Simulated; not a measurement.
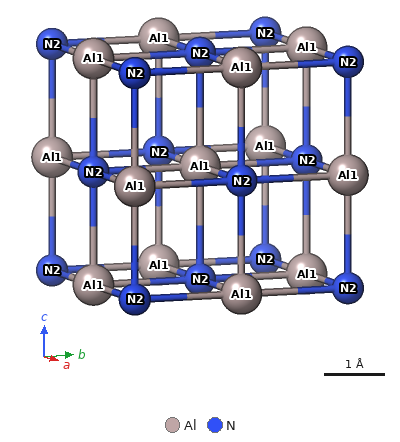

Figure 1. The structure (ball-and-stick view of the cell 4 times as large as that of the calculation, set on its symmetry axes, seen slightly off an axis; atoms are numbered from 1 in the order of the input). Near neighbours in the crystal (not all of them lie inside the picture): Al has 6 N at 1.93 Å; N has 6 Al at 1.93 Å.

**Mending a single-point calculation on AlN**

System: AlN (2 atoms in the cell).
Method of run A: DFT, scan0x, plane waves, PAW.

The structure derives from a Materials Project entry. Text and figures count atoms from 1; the logs count them from 0 in places.

The input, run A:
```yaml
crystal:
  lattice:
    - [0.0, 1.9327921, 1.9327921]
    - [1.9327921, 0.0, 1.9327921]
    - [1.9327921, 1.9327921, 0.0]
  atoms:
    - { symbol: Al, position: [0.5, 0.5, 0.5] }
    - { symbol: "N", position: [0.0, 0.0, 0.0] }
basis:
  ecutwfc: 500
kpoints:
  mp_grid: { grid: [10, 10, 10] }
hamiltonian:
  xc: scan0x
scf:
  occupations: { method: gaussian, width: 0.05 }
  max_iter: 50
output:
  forces: true
  eigenvalues: true
  stress: true
```

Launched with:
```bash
dft run input.yaml --threads 1 --pin off --max-ram 2560MiB --backend cpu --events-out ev --progress --plain --runs-dir out
```

Hardware: 1 thread of Arm Neoverse V2, 112 GiB of memory available, shared host.

Output (run A):
```
Error: YAML parse error: error: line 14 column 7: hamiltonian.xc: unknown variant `scan0x`, expected one of `lda`, `lda-pw`, `pw92`, `pbe`, `pbesol`, `rpbe`, `revpbe`, `blyp`, `pbe0`, `revpbe0`, `b3lyp`, `b3lyp5`, `hse06`, `wpbeh`, `hiss`, `lc_wpbe`, `cam_b3lyp`, `hf`, `r2scan`, `r2scanh`, `r2scan0`, `r2scan50`
  --> <input>:14:7
   |
12 |   mp_grid: { grid: [10, 10, 10] }
13 | hamiltonian:
14 |   xc: scan0x
   |       ^ hamiltonian.xc: unknown variant `scan0x`, expected one of `lda`, `lda-pw`, `pw92`, `pbe`, `pbesol`, `rpbe`, `revpbe`, `blyp`, `pbe0`, `revpbe0`, `b3lyp`, `b3lyp5`, `hse06`, `wpbeh`, `hiss`, `lc_wpbe`, `cam_b3lyp`, `hf`, `r2scan`, `r2scanh`, `r2scan0`, `r2scan50`
15 | scf:
16 |   occupations: { method: gaussian, width: 0.05 }
   |
```

What went wrong, and how is the input to be mended?

The input was spoiled on purpose: an unknown functional (`hamiltonian.xc`). The program refused the input: “YAML parse error: error: line 14 column 7: hamiltonian.xc: unknown variant `scan0x`, expected one of `lda`, `lda-pw`, `pw92`, `pbe`, `pbesol`, `rpbe`, `revpbe`, `blyp`, `pbe0`, `revpbe0`, `b3lyp`, `b3lyp5`, `hse06`, `wpbeh`, `hiss`, `lc_wpbe`, `cam_b3lyp`, `hf`, `r2scan`, `r2scanh`, `r2scan0`, `r2scan50` …”

A run of the same system that converges differs from this input as follows (lines with − go, lines with + come):
```diff
-  xc: scan0x
+  xc: r2scan
-  max_iter: 50
```

Output, shortened to warnings, some set-up lines, iterations and results (run B):
```
Basis set: ecut = 500 eV, 339 PW (Γ), exchange–correlation on 80×80×80 points (64 copies of the dense FFT grid, shifted against one another)
Symmetry: 48 space group operations
k-points: 47 of 1000
Initial density: superposition of atomic densities (neutral atoms: chi_scale 0, normalization atom), corrected by the library's trained network
[...]
SCF iter   1: F=—  HF=-927.731787 eV  |F-HF|=—  |Δ(HF+E_count)|=         —  Δρ=5.80e-3  dr2=3.25e-3  dr2_τ=2.35e-1  ethr=1.77e-3  ⟨swp⟩=5.1  Hψ=2727  notcnv=0
SCF iter   2: F=—  HF=-927.885209 eV  |F-HF|=—  |Δ(HF+E_count)|=   1.53e-1  Δρ=5.59e-3  dr2=3.03e-3  dr2_τ=7.23e-5  ethr=4.06e-5  ⟨swp⟩=2.9  Hψ=1187  notcnv=0
SCF iter   3: F=—  HF=-927.886195 eV  |F-HF|=—  |Δ(HF+E_count)|=   9.86e-4  Δρ=4.64e-3  dr2=2.89e-3  dr2_τ=3.16e-4  ethr=3.79e-5  ⟨swp⟩=2.2  Hψ=765  notcnv=0
SCF iter   4: F=—  HF=-927.885443 eV  |F-HF|=—  |Δ(HF+E_count)|=   7.52e-4  Δρ=1.02e-3  dr2=1.48e-4  dr2_τ=5.52e-6  ethr=3.62e-5  ⟨swp⟩=2.6  Hψ=608  notcnv=0
SCF iter   5: F=—  HF=-927.885432 eV  |F-HF|=—  |Δ(HF+E_count)|=   1.04e-5  Δρ=5.83e-5  dr2=3.60e-7  dr2_τ=3.30e-8  ethr=1.85e-6  ⟨swp⟩=2.3  Hψ=537  notcnv=0
SCF iter   6: F=—  HF=-927.885433 eV  |F-HF|=—  |Δ(HF+E_count)|=   1.41e-7  Δρ=1.13e-5  dr2=1.22e-8  dr2_τ=1.10e-9  ethr=1.25e-9  ⟨swp⟩=6.3  Hψ=2113  notcnv=0
SCF iter   7: F=-927.885433 eV  HF=-927.885433 eV  |F-HF|=2.29e-10  |Δ(HF+E_count)|=  4.12e-10  Δρ=2.25e-6  dr2=7.10e-10  dr2_τ=2.62e-11  ethr=1.52e-10  ⟨swp⟩=1.3  Hψ=1161  …
SCF 1 converged in 7 iterations: F = -927.885433 eV  dr2 = 7.10e-10
SCF converged after 7 iterations
Free energy (F): -927.885433 eV
Harris-Foulkes:  -927.885433 eV  (|F-HF|=2.29e-10)
Internal energy: -927.885433 eV  (E = F + TS)
E sigma→0 (E₀):  -927.885433 eV
Fermi energy:    15.943749 eV
--- Per-component energies (eV) ---
  E_band       = 46.933266
  E_kinetic    = 171.612482
  E_local      = -156.874448  (includes V_loc(G=0)·N_el)
  E_nonlocal   = 54.444765
  E_hartree    = 59.811670
  E_xc         = -102.354884
  E_vxc        = -124.001443  (∫ρ·V_xc dr)
  E_paw        = -603.201752  (= ΣΔE_a)
  E_vpaw       = -24.393830  (= ΣTr[D̂ρ^β])
  E_aug_tail   = 0.000022  (compensation charges beyond the density's cutoff)
  E_vtau       = 6.522762  (kinetic-family band-sum trace: ∫τ·v_τ [+ j·A + Jᵃ·Aᵃ] dr)
  E_ewald      = -351.233615
  E_core_change = -0.089673  (= ΣΔE_core)
  E_smearing   = -0.000000  (= −TS)
  E_closure    = 0.000000  (closes the sum)
  Σ components = -927.885433   (vs F -927.885433, Δ=0.00e0)
--- Forces (eV/Å), atoms counted from 1 ---
  atom   1  Al     0.00000000    -0.00000000    -0.00000000
  atom   2  N     -0.00000000     0.00000000     0.00000000
  max |Σ_I F_I| component: 4.93e-31 eV/Å
--- Stress (GPa, compression-positive) ---
       46.510420      -0.000000       0.000000
       -0.000000      46.510420       0.000000
        0.000000       0.000000      46.510420
  P = ⅓ Tr σ = 46.5104 GPa (465.104 kbar)
```

The two runs side by side:

```tsv
quantity	run A	run B
outcome	refused	converged
free energy per atom (eV)	–	−463.9427
gap on the mesh (eV)	–	5.76
pressure (GPa)	–	46.51
volume per atom (Å³)	–	7.22
largest force (eV/Å)	–	0.000
SCF iterations	–	7
irreducible k-points	–	47
plane waves at Γ	–	339
```

Notes on run B: The cell is under a pressure of 47 GPa at this level, so it is not at its volume of zero pressure.
